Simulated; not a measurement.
# Two runs on Al₂Cu

System: Al₂Cu (P4/mmm, 3 atoms in the cell).
Method of the first run: DFT PBE, scalar-relativistic, plane waves, PAW, no spin polarisation.

The structure derives from a Materials Project entry. Text and figures count atoms from 1; the logs count them from 0 in places.

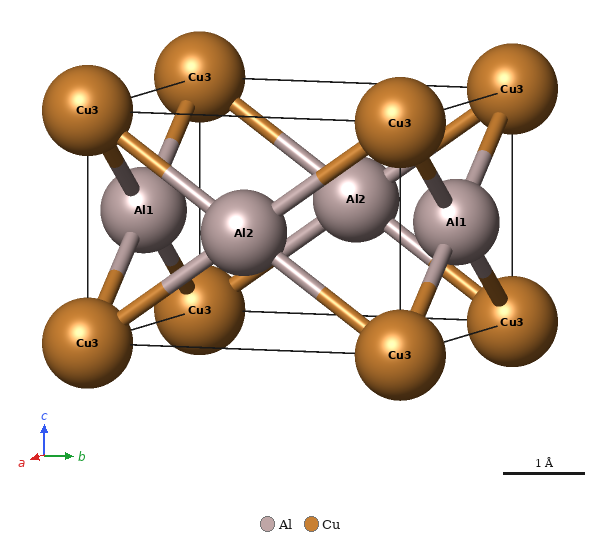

Fig. 1: The structure as given in the input (ball-and-stick view of the cell of the calculation, seen slightly off an axis; atoms are numbered from 1 in the order of the input). An atom can appear more than once, as a periodic image.

The input, the first run:
```yaml
crystal:
  lattice:
    - [4.105182, 0.0, 0.0]
    - [0.0, 4.105182, 0.0]
    - [0.0, 0.0, 2.891313]
  atoms:
    - { symbol: Al, position: [0.5, 0.0, 0.5] }
    - { symbol: Al, position: [0.0, 0.5, 0.5] }
    - { symbol: Cu, position: [0.0, 0.0, 0.0] }
basis:
  ecutwfc: 420
kpoints:
  mp_grid: { grid: [10, 10, 14] }
hamiltonian:
  xc: pbe
scf:
  occupations: { method: gaussian, width: 0.1 }
output:
  forces: true
  stress: true
  eigenvalues: true
```

Launched with:
```bash
dft run input.yaml --threads 1 --pin off --max-ram 2560MiB --backend cpu --events-out ev --progress --plain --runs-dir out
```

Hardware: 1 thread of Intel Xeon @ 2.70GHz, 189 GiB of memory available, shared host.

Output, shortened to warnings, some set-up lines, iterations and results (the first run):
```
Basis set: ecut = 420 eV, 945 PW (Γ), exchange–correlation on 60×60×40 points (8 copies of the dense FFT grid, shifted against one another)
Symmetry: 16 space group operations
k-points: 168 of 1400
Initial density: superposition of atomic densities (neutral atoms: chi_scale 0, normalization atom), corrected by the library's trained network
[...]
SCF iter   1: F=—  HF=-7700.272614 eV  |F-HF|=—  |Δ(HF+E_count)|=         —  Δρ=5.19e-3  dr2=1.19e-2  ethr=1.77e-3  ⟨swp⟩=5.2  Hψ=14427  notcnv=0
SCF iter   2: F=—  HF=-7700.271178 eV  |F-HF|=—  |Δ(HF+E_count)|=   1.44e-3  Δρ=1.20e-3  dr2=1.52e-3  ethr=4.75e-5  ⟨swp⟩=2.0  Hψ=5162  notcnv=0
SCF iter   3: F=—  HF=-7700.270862 eV  |F-HF|=—  |Δ(HF+E_count)|=   3.16e-4  Δρ=1.03e-3  dr2=8.88e-4  ethr=6.09e-6  ⟨swp⟩=2.0  Hψ=4048  notcnv=0
SCF iter   4: F=—  HF=-7700.270719 eV  |F-HF|=—  |Δ(HF+E_count)|=   1.43e-4  Δρ=2.85e-4  dr2=5.87e-5  ethr=3.55e-6  ⟨swp⟩=2.2  Hψ=3629  notcnv=0
SCF iter   5: F=—  HF=-7700.270816 eV  |F-HF|=—  |Δ(HF+E_count)|=   9.71e-5  Δρ=8.34e-5  dr2=2.86e-6  ethr=2.35e-7  ⟨swp⟩=2.3  Hψ=4002  notcnv=0
SCF iter   6: F=—  HF=-7700.270819 eV  |F-HF|=—  |Δ(HF+E_count)|=   2.86e-6  Δρ=2.81e-5  dr2=6.81e-7  ethr=1.14e-8  ⟨swp⟩=2.0  Hψ=3936  notcnv=0
SCF iter   7: F=-7700.270819 eV  HF=-7700.270819 eV  |F-HF|=1.49e-8  |Δ(HF+E_count)|=   1.25e-7  Δρ=6.48e-6  dr2=3.05e-8  ethr=4.00e-10  ⟨swp⟩=3.9  Hψ=11654  notcnv=0
SCF 1 converged in 7 iterations: F = -7700.270819 eV  dr2 = 3.05e-8
SCF converged after 7 iterations
Free energy (F): -7700.270819 eV
Harris-Foulkes:  -7700.270819 eV  (|F-HF|=1.49e-8)
Internal energy: -7700.266239 eV  (E = F + TS)
E sigma→0 (E₀):  -7700.268529 eV
Entropy (-TS):   -0.004580 eV (-1.527 meV/atom)
Fermi energy:    9.304940 eV
--- Per-component energies (eV) ---
  E_band       = -497.612545
  E_kinetic    = 345.080243
  E_local      = -6177.822840  (includes V_loc(G=0)·N_el)
  E_nonlocal   = 404.711183
  E_hartree    = 2777.640353
  E_xc         = -169.432446
  E_vxc        = -174.087685  (∫ρ·V_xc dr)
  E_paw        = -2592.962775  (= ΣΔE_a)
  E_vpaw       = -450.772151  (= ΣTr[D̂ρ^β])
  E_aug_tail   = 0.000258  (compensation charges beyond the density's cutoff)
  E_ewald      = -2287.480215
  E_smearing   = -0.004580  (= −TS)
  E_closure    = 0.000000  (closes the sum)
  Σ components = -7700.270819   (vs F -7700.270819, Δ=0.00e0)
--- Forces (eV/Å), atoms counted from 1 ---
  atom   1  Al     0.00000000    -0.00000000     0.00000000
  atom   2  Al     0.00000000    -0.00000000     0.00000000
  atom   3  Cu     0.00000000     0.00000000     0.00000000
  max |Σ_I F_I| component: 1.87e-30 eV/Å
--- Stress (GPa, compression-positive) ---
        0.685664       0.000000       0.000000
        0.000000       0.685664       0.000000
        0.000000       0.000000       0.166323
  P = ⅓ Tr σ = 0.5126 GPa (5.126 kbar)
```

For the second run the input was changed thus:
```diff
-  xc: pbe
+  xc: lda
+  write_density: true
+  write_potential: true
+  elf: true
+  volumetric_format: npy
```

Predict how the results change.

The total energies belong to different methods, so their difference says nothing on which is more stable or more accurate. The pressure goes from 0.51 to −5.12 GPa. The functional changes from PBE to LDA. Along LDA, PBEsol, PBE and RPBE the binding weakens and the preferred volume grows, so the same cell is under more pressure with the later ones. The number of SCF iterations is the same.

Output, shortened to warnings, some set-up lines, iterations and results (the second run):
```
Basis set: ecut = 420 eV, 945 PW (Γ)
Symmetry: 16 space group operations
k-points: 168 of 1400
Initial density: superposition of atomic densities (neutral atoms: chi_scale 0, normalization atom), corrected by the library's trained network
[...]
SCF iter   1: F=—  HF=-7581.593148 eV  |F-HF|=—  |Δ(HF+E_count)|=         —  Δρ=1.21e-2  dr2=3.32e-2  ethr=1.77e-3  ⟨swp⟩=5.2  Hψ=14565  notcnv=0
SCF iter   2: F=—  HF=-7581.586076 eV  |F-HF|=—  |Δ(HF+E_count)|=   7.07e-3  Δρ=2.18e-3  dr2=2.58e-3  ethr=1.33e-4  ⟨swp⟩=2.0  Hψ=5938  notcnv=0  defer=29
SCF iter   3: F=—  HF=-7581.585506 eV  |F-HF|=—  |Δ(HF+E_count)|=   5.70e-4  Δρ=1.75e-3  dr2=1.09e-3  ethr=1.03e-5  ⟨swp⟩=2.2  Hψ=3672  notcnv=0  defer=29
SCF iter   4: F=—  HF=-7581.585210 eV  |F-HF|=—  |Δ(HF+E_count)|=   2.96e-4  Δρ=3.41e-4  dr2=7.39e-5  ethr=4.37e-6  ⟨swp⟩=1.1  Hψ=2818  notcnv=0  defer=29
SCF iter   5: F=—  HF=-7581.585186 eV  |F-HF|=—  |Δ(HF+E_count)|=   2.42e-5  Δρ=4.19e-5  dr2=1.79e-6  ethr=2.96e-7  ⟨swp⟩=2.1  Hψ=3818  notcnv=0  defer=29
SCF iter   6: F=—  HF=-7581.585186 eV  |F-HF|=—  |Δ(HF+E_count)|=   1.58e-7  Δρ=2.45e-5  dr2=4.45e-7  ethr=7.14e-9  ⟨swp⟩=2.2  Hψ=4118  notcnv=0  defer=29
SCF iter   7: F=-7581.585186 eV  HF=-7581.585186 eV  |F-HF|=2.13e-9  |Δ(HF+E_count)|=   4.80e-8  Δρ=5.13e-6  dr2=1.60e-8  ethr=4.00e-10  ⟨swp⟩=7.1  Hψ=17346  notcnv=0
SCF 1 converged in 7 iterations: F = -7581.585186 eV  dr2 = 1.60e-8
SCF converged after 7 iterations
Free energy (F): -7581.585186 eV
Harris-Foulkes:  -7581.585186 eV  (|F-HF|=2.13e-9)
Internal energy: -7581.580717 eV  (E = F + TS)
E sigma→0 (E₀):  -7581.582951 eV
Entropy (-TS):   -0.004469 eV (-1.490 meV/atom)
Fermi energy:    9.055848 eV
--- Per-component energies (eV) ---
  E_band       = -500.607037
  E_kinetic    = 345.907285
  E_local      = -6185.272319  (includes V_loc(G=0)·N_el)
  E_nonlocal   = 410.972408
  E_hartree    = 2777.675047
  E_xc         = -168.191244
  E_vxc        = -174.761570  (∫ρ·V_xc dr)
  E_paw        = -2475.752967  (= ΣΔE_a)
  E_vpaw       = -452.797292  (= ΣTr[D̂ρ^β])
  E_aug_tail   = 0.000195  (compensation charges beyond the density's cutoff)
  E_ewald      = -2287.480215
  E_core_change = 0.561093  (= ΣΔE_core)
  E_smearing   = -0.004469  (= −TS)
  E_closure    = 0.000000  (closes the sum)
  Σ components = -7581.585186   (vs F -7581.585186, Δ=0.00e0)
--- Forces (eV/Å), atoms counted from 1 ---
  atom   1  Al     0.00000000     0.00000000     0.00000000
  atom   2  Al    -0.00000000     0.00000000     0.00000000
  atom   3  Cu     0.00000000     0.00000000     0.00000000
  max |Σ_I F_I| component: 3.06e-30 eV/Å
--- Stress (GPa, compression-positive) ---
       -4.808306       0.000000       0.000000
        0.000000      -4.808306       0.000000
        0.000000       0.000000      -5.742984
  P = ⅓ Tr σ = -5.1199 GPa (-51.199 kbar)
```

The two runs side by side:

| quantity | the first run | the second run |
| --- | --- | --- |
| outcome | converged | converged |
| free energy per atom (eV) | −2566.7569 | −2527.1951 |
| energy per atom, smearing taken to zero (eV) | −2566.7562 | −2527.1943 |
| gap on the mesh (eV) | 0.00 | 0.00 |
| pressure (GPa) | 0.51 | −5.12 |
| largest force (eV/Å) | 0.000 | 0.000 |
| SCF iterations | 7 | 7 |
| irreducible k-points | 168 | 168 |
| plane waves at Γ | 945 | 945 |
| wall time (shared host) | 7 s | 8.4 s |

For the second run: The cell is under a tension of 5.1 GPa at this level, so it is not at its volume of zero pressure.
